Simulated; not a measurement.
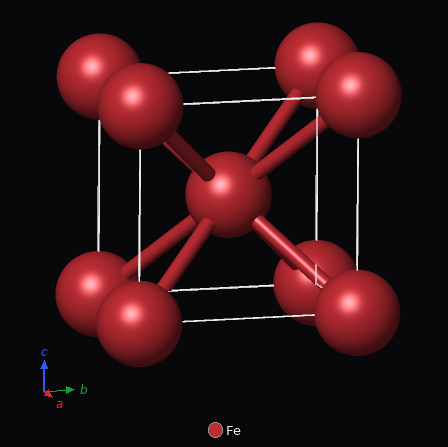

The figure gives a ball-and-stick picture of the atoms, viewed slightly off an axis. The drawn cell (a repeat of the simulation cell) is outlined; an atom on or near a face, edge or corner is repeated at each equivalent position.

The lattice constants are a = 2.879 Å, b = 2.879 Å, c = 2.879 Å, α = 88.27°, β = 88.27°, γ = 88.27°.

Connected in the drawing: Fe–Fe up to 2.76 Å (cut-off distances).

**Give the number of atoms in the outlined cell.**

2 (iron), counting shared atoms by their share.

**Describe the connectivity.**

The bonds build a three-dimensional framework.

**Name the symmetric structure of which this is a distorted version.**

Strictly the space group is R-3m (No. 166, within 0.01 Å). It is a distorted form of a body-centred cubic structure, space group Im-3m (No. 229) within 0.25 Å: body-centred cubic (W type).

It goes back to a measured structure from the Crystallography Open Database. The cell was then strained or its atoms displaced on purpose. The program was used for an electronic-structure calculation on it.

At this level of theory the cell isn't at rest (stretched, at -8 GPa), so its distances can differ from those at equilibrium, the more so the softer the solid.

Time and hardware: the run behind this took 65 s of wall time on one thread (processor not recorded). The program was a development build.
